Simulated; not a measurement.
Input file:

```
crystal:
  lattice:
    - [3.5845415786, 0.0, 0.0]
    - [-1.7922707893, 3.104304068, 0.0]
    - [0.0, 0.0, 4.6939960167]
  atoms:
    - { symbol: Pt, position: [0.0, 0.0, 0.0] }
    - { symbol: S, position: [0.3333333333, 0.6666666667, 0.2570660797] }
    - { symbol: S, position: [0.6666666667, 0.3333333333, 0.7429339203] }
basis:
  ecutwfc: 420
kpoints:
  mp_grid: { grid: [15, 15, 10] }
hamiltonian:
  xc: pbe
  dispersion: d3bj
scf:
  occupations: { method: gaussian, width: 0.1 }
output:
  forces: true
  stress: true
  eigenvalues: true
  write_density: true
  write_potential: true
  elf: true
  volumetric_format: npy
relax:
  adjacent_minimum: "off"
  f_tol: 0.01
  max_steps: 60
  cell: { stress_tol: 0.1 }
```

Run with:

```sh
dft run input.yaml --threads 1 --pin off --max-ram 1331MiB --backend cpu --events-out ev --progress --plain --runs-dir out
```

Below, planes, directions and counts refer to the conventional cell (a = 3.58 Å, b = 3.58 Å, c = 4.67 Å, α = 90.00°, β = 90.00°, γ = 120.00°).

The fields are those of the relaxed geometry.

Space group P-3m1.

These are results of DFT PBE+D3(BJ), scalar-relativistic, plane waves, PAW, not measurements.

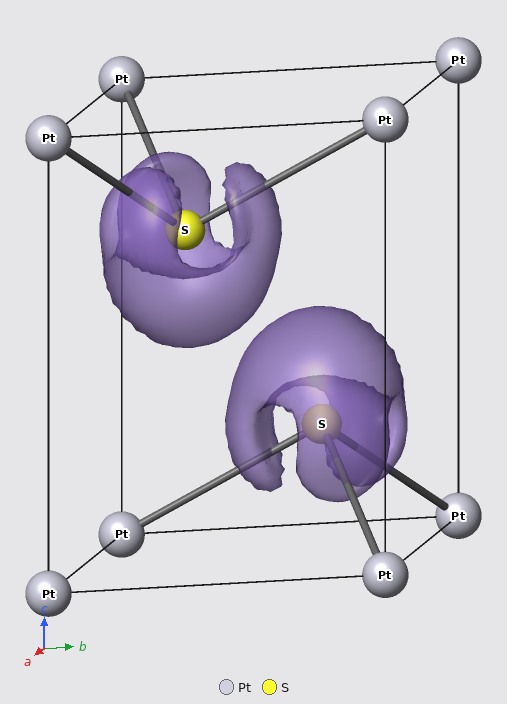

PtS₂. Isosurface of the ELF at 0.8 (purple), seen slightly off an axis. Only the valence region is drawn (cores and ρ < 0.01 e/Å³ removed). Sticks mark near contacts.

### Where are the electrons localised?

The ELF exceeds this value in two regions wrapped around S (the valence shell of each), counted in one cell of 3 atoms. Any copies at cell faces, edges or corners count once. Profiles from the grid: Pt–S (2.39 Å): the ELF peaks at about 0.90 in the valence shell of S, 0.8 Å from its nucleus, and is about 0.45 at the midpoint.

The PBE+D3(BJ) cell relaxation behind this (3 atoms in its input) needed 57 s of wall time on one thread (processor not recorded). The program was a development build.
